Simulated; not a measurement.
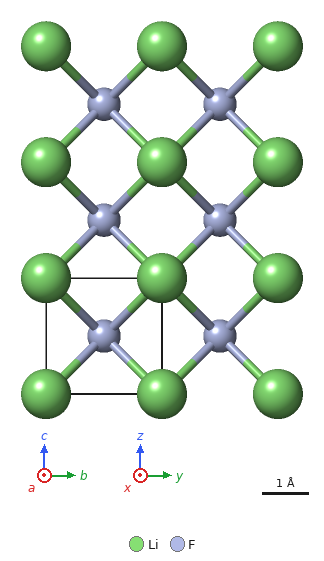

A scan of crystalline LiF (Pm-3m): the cell is strained along y alone, with the atoms kept at their fractional coordinates. x, y and z are the Cartesian axes of the input. The picture shows the reference cell. The picture is a ball-and-stick view of the cell of the calculation, repeated 2 × 2 × 3 with one cell outlined, seen along the a axis.

Computed with an electronic-structure code, DFT PBE, scalar-relativistic, plane waves, PAW. (plane-wave cutoff 420 eV; k-point mesh 10 × 10 × 10; occupations gaussian; smearing width 0.05 eV; no spin polarisation). Energies (free energies at the smearing named) are counted from the cell as listed in its source, which wasn't relaxed.

The input:
```yaml
crystal:
  lattice:
    - [2.559533, 0.0, 0.0]
    - [0.0, 2.559533, 0.0]
    - [0.0, 0.0, 2.559533]
  atoms:
    - { symbol: Li, position: [0.0, 0.0, 0.0] }
    - { symbol: F, position: [0.5, 0.5, 0.5] }
basis:
  ecutwfc: 420
kpoints:
  mp_grid: { grid: [10, 10, 10] }
hamiltonian:
  xc: pbe
scf:
  occupations: { method: gaussian, width: 0.05 }
output:
  forces: true
  stress: true
  eigenvalues: true
```

Launched with:
```bash
dft run input.yaml --threads 1 --pin off --max-ram 1228MiB --backend cpu --events-out ev --progress --plain --runs-dir out
```

**Predict the energy profile (the strain: −0.040, −0.030, −0.020, −0.010, 0.000, 0.010, 0.020, 0.030, 0.035, 0.040).**

```
strain  E − E(ref) (meV/atom)
−0.040                   11.7
−0.030                    6.5
−0.020                    2.9
−0.010                    0.7
 0.000                    0.0
 0.010                    0.7
 0.020                    2.6
 0.030                    5.6
 0.035                    7.6
 0.040                    9.9
```

The lowest computed point lies at the strain 0.00 (0.0 meV/atom). At the ends of the scan the energy is 11.7 meV/atom (−0.04) and 9.9 meV/atom (0.04). The curvature at zero strain, (1/V) d²E/dε², is about 260 GPa; it is C₂₂ with clamped ions. The distortion takes the space group from Pm-3m to P4/mmm. At the strain −0.04 the cell of the drawing goes b 2.560 → 2.457 Å.

The computed profile:

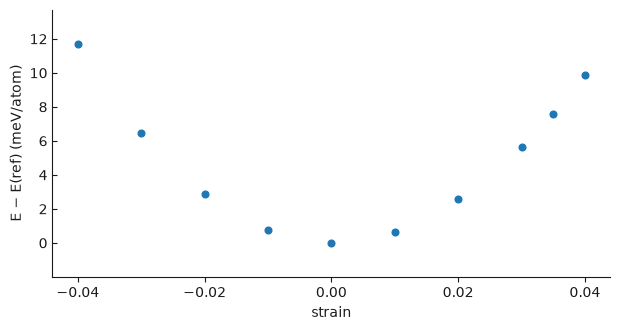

Run times: 10 of the runs behind this (PBE single point; inputs of 2 atoms) needed 0.84 to 1.5 s of wall time each (median 1.3 s), on one thread (processor not recorded). The program was a development build.
